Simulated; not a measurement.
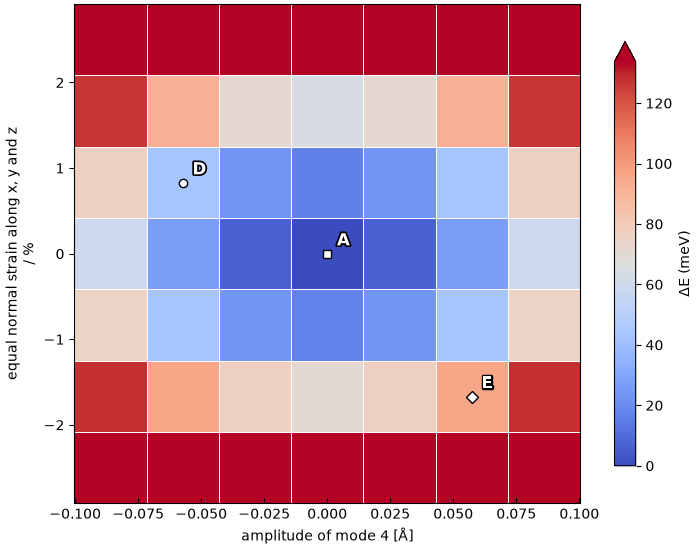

AlN (P6_3mc, No. 186; 4 atoms in the cell). 
- The energy is mapped over a normal mode and a strain (zone-centre modes of the 4-atom cell of this scan) (x along [1 0 0], y along [1 2 0], z along [0 0 1] of the conventional cell).
- Coordinates scanned: (1) amplitude of mode 4 (239 cm⁻¹), largest displacement in the unstrained cell; (2) equal normal strain along x, y and z.
- Nothing is relaxed (the pattern is fixed in fractional coordinates).
- The grid has 7 × 7 points; 28 points were computed and 21 follow by symmetry.
- Points are written as (first, second).
- Energies are in meV per cell, from the lowest grid point.
- Theory: DFT LDA, scalar-relativistic, plane waves, PAW. Settings: cutoff 520 eV, k-mesh 9×9×6 in the order of the run's cell vectors, gaussian smearing 0.05 eV, no spin polarisation.

Drawn: one coloured cell a grid point, one colour for all values above the top of the scale, lettered points.

> Is D the lowest point of the computed grid?

No. D lies 43 meV above the lowest grid point, which is at (0.000 Å, 0.00 %).

> What kind of point is each of A, D, E: minimum, saddle, maximum or slope?

A: minimum; D: on a slope; E: on a slope. (In these two coordinates alone; a stationary point may lie a little off the grid point.)

PAW datasets: the set soft_1.

Cost: the run behind this (4 atoms in its input) took 6.9 min of wall time on one thread of Arm Neoverse N1. Command: `dft run input.yaml --threads 1 --pin off --max-ram 2048MiB --backend cpu --events-out ev --progress --plain --runs-dir out`. The host was shared with other jobs. The program was a development build.
